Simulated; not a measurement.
## A series of single points on AlGaAs$_{2}$

System: AlGaAs$_{2}$ (R3m, 4 atoms in the cell).
Method: DFT LDA, scalar-relativistic, plane waves, PAW, no spin polarisation.

The 6 runs differ only in the geometry, by a strain of the cell at fixed fractional positions. Against run 4, the strain is εxx = η and εyy = η. The structure derives from a Materials Project entry.

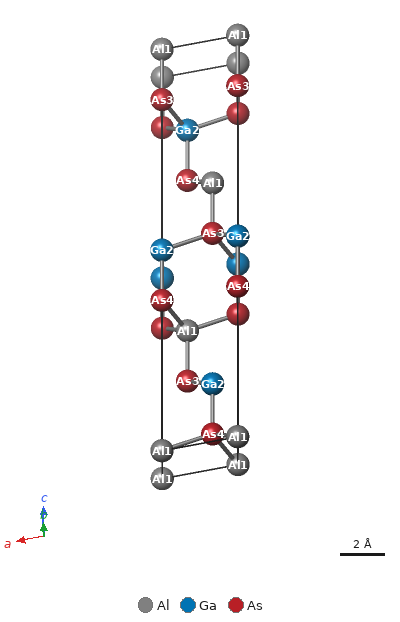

Figure 1. The structure of run 4 (ball-and-stick view of the cell 3 times as large as that of the calculation, set on its symmetry axes, seen at an oblique angle; atoms are numbered from 1 in the order of the input).

## Input of run 4
```yaml
crystal:
  lattice:
    - [2.0123779018, 1.1618469233, 6.4854579045]
    - [-2.0123779018, 1.1618469233, 6.4854579045]
    - [0.0, -2.3236938467, 6.4854579045]
  atoms:
    - { symbol: Al, position: [0.9997302793, 0.9997302793, 0.9997302793] }
    - { symbol: Ga, position: [0.5001818167, 0.5001818167, 0.5001818167] }
    - { symbol: As, position: [0.125065626, 0.125065626, 0.125065626] }
    - { symbol: As, position: [0.625023278, 0.625023278, 0.625023278] }
basis:
  ecutwfc: 420
kpoints:
  mp_grid: { grid: [9, 9, 9] }
hamiltonian:
  xc: lda
scf:
  occupations: { method: gaussian, width: 0.05 }
output:
  forces: true
  stress: true
  eigenvalues: true
```

Command:
```bash
dft run input.yaml --threads 1 --pin off --max-ram 2048MiB --backend cpu --events-out ev --progress --plain --runs-dir out
```

Run 5 differs from it as follows:
```diff
-    - [2.0123779018, 1.1618469233, 6.4854579045]
-    - [-2.0123779018, 1.1618469233, 6.4854579045]
-    - [0.0, -2.3236938467, 6.4854579045]
+    - [2.0389898271, 1.1772113255, 6.4854579045]
+    - [-2.0389898271, 1.1772113255, 6.4854579045]
+    - [0.0, -2.3544226511, 6.4854579045]
```

## Results, with one run withheld

| run | strain parameter η (%) | free energy per atom, from the lowest run given (meV) | pressure (GPa) | gap on the mesh (eV) |
| --- | --- | --- | --- | --- |
| 1 | −5.2600 | 46.45 | 7.57 | 1.02 |
| 2 | −3.9475 | 17.18 | 4.68 | 1.11 |
| 3 | −2.6251 | 0.53 | 2.16 | 1.04 |
| 4 | 0.0000 | 0.00 | −1.84 | 0.66 |
| 5 | 1.3224 | ? | ? | ? |
| 6 | 2.6350 | 34.75 | −4.76 | 0.25 |

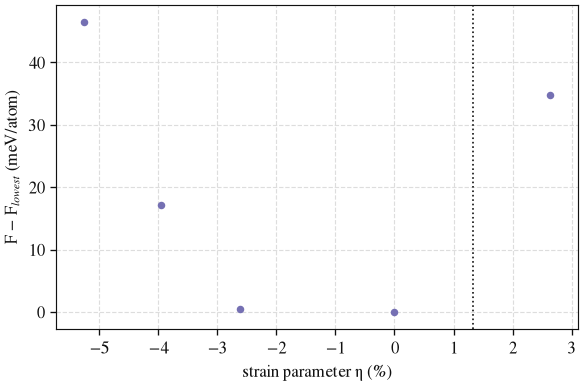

Figure 2. Free energy per atom of the runs given; the dotted line marks run 5.

Estimate the energy of run 5 from the others.

A cubic polynomial in the coordinate, fitted to the 5 runs given, misses them by at most 0.04 meV per atom. With x = η + 1.8395, it reads F = −3.9274 − 3.1678 x + 3.0585 x² − 0.093602 x³ (meV per atom). At run 5 it gives 13.68 meV per atom, and the run itself gives 13.58. The fit has its minimum at η = −1.3087 %. The gap on the mesh lies between 0.25 eV (run 6) and 1.11 eV (run 2); run 5 has 0.44 eV. These are gaps of this functional on this mesh, which can miss the band edges; they aren't the measured gap.

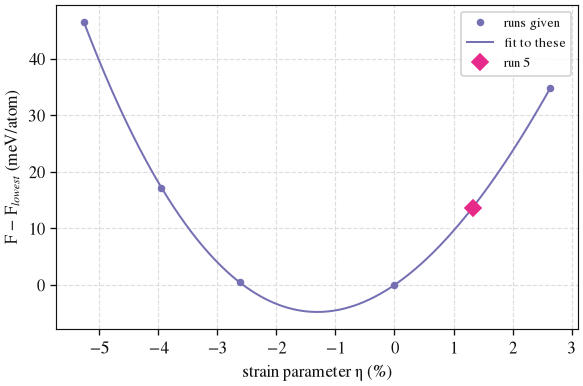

Figure 3. The fit and the withheld run.

## Output, shortened to warnings, some set-up lines, iterations and results (run 5)
```
Basis set: ecut = 420 eV, 1821 PW (Γ), FFT grids on a1−a3, a2−a3, a3
Symmetry: 6 space group operations
k-points: 85 of 729 (time reversal used)
Initial density: superposition of atomic densities (neutral atoms: chi_scale 0, normalization atom), corrected by the library's trained network
[...]
SCF iter   1: F=—  HF=-13768.705963 eV  |F-HF|=—  |Δ(HF+E_count)|=         —  Δρ=4.65e-3  dr2=1.68e-2  ethr=1.77e-3  ⟨swp⟩=6.2  Hψ=10361  notcnv=0
SCF iter   2: F=—  HF=-13768.700739 eV  |F-HF|=—  |Δ(HF+E_count)|=   5.22e-3  Δρ=2.62e-3  dr2=4.22e-3  ethr=3.66e-5  ⟨swp⟩=1.1  Hψ=3066  notcnv=0  defer=5
SCF iter   3: F=—  HF=-13768.700187 eV  |F-HF|=—  |Δ(HF+E_count)|=   5.52e-4  Δρ=5.84e-4  dr2=3.39e-4  ethr=9.18e-6  ⟨swp⟩=2.0  Hψ=3262  notcnv=0  defer=5
SCF iter   4: F=—  HF=-13768.700094 eV  |F-HF|=—  |Δ(HF+E_count)|=   9.28e-5  Δρ=2.30e-4  dr2=5.65e-5  ethr=7.36e-7  ⟨swp⟩=2.0  Hψ=3416  notcnv=0  defer=6
SCF iter   5: F=—  HF=-13768.700069 eV  |F-HF|=—  |Δ(HF+E_count)|=   2.49e-5  Δρ=8.04e-5  dr2=7.37e-6  ethr=1.23e-7  ⟨swp⟩=2.0  Hψ=3269  notcnv=0  defer=11
SCF iter   6: F=—  HF=-13768.700071 eV  |F-HF|=—  |Δ(HF+E_count)|=   1.91e-6  Δρ=1.39e-5  dr2=2.47e-7  ethr=1.60e-8  ⟨swp⟩=2.0  Hψ=2844  notcnv=0  defer=13
SCF iter   7: F=-13768.700071 eV  HF=-13768.700071 eV  |F-HF|=2.80e-8  |Δ(HF+E_count)|=   3.82e-8  Δρ=4.20e-6  dr2=1.97e-8  ethr=2.17e-10  ⟨swp⟩=8.1  Hψ=10526  notcnv=0
SCF 1 converged in 7 iterations: F = -13768.700071 eV  dr2 = 1.97e-8
SCF converged after 7 iterations
Free energy (F): -13768.700071 eV
Harris-Foulkes:  -13768.700071 eV  (|F-HF|=2.80e-8)
Internal energy: -13768.700071 eV  (E = F + TS)
E sigma→0 (E₀):  -13768.700071 eV
Fermi energy:    6.871181 eV
--- Per-component energies (eV) ---
  E_band       = -618.312814
  E_kinetic    = 345.768939
  E_local      = -6461.921751  (includes V_loc(G=0)·N_el)
  E_nonlocal   = -892.710939
  E_hartree    = 3301.223968
  E_xc         = -265.361957
  E_vxc        = -246.221278  (∫ρ·V_xc dr)
  E_paw        = -5864.367348  (= ΣΔE_a)
  E_vpaw       = 34.326900  (= ΣTr[D̂ρ^β])
  E_aug_tail   = -0.000108  (compensation charges beyond the density's cutoff)
  E_ewald      = -3937.265532
  E_core_change = 5.934657  (= ΣΔE_core)
  E_smearing   = -0.000000  (= −TS)
  E_closure    = -0.000000  (closes the sum)
  Σ components = -13768.700071   (vs F -13768.700071, Δ=0.00e0)
--- Forces (eV/Å), atoms counted from 1 ---
  atom   1  Al     0.00000000     0.00000000    -0.21029747
  atom   2  Ga    -0.00000000     0.00000000    -0.19514824
  atom   3  As     0.00000000    -0.00000000     0.18510243
  atom   4  As     0.00000000    -0.00000000     0.22034848
  max |Σ_I F_I| component: 5.19e-6 eV/Å
--- Stress (GPa, compression-positive) ---
       -4.637112       0.000000       0.000000
        0.000000      -4.637112      -0.000000
        0.000000      -0.000000      -1.001661
  P = ⅓ Tr σ = -3.4253 GPa (-34.253 kbar)
```

Timing: 6 timed runs behind this (LDA single point; inputs of 4 atoms) took 8 to 10 s of wall time each (median 9.2 s), on one thread of Intel Xeon 6975P-C (Granite Rapids). The hosts were shared, and the program was a development build.
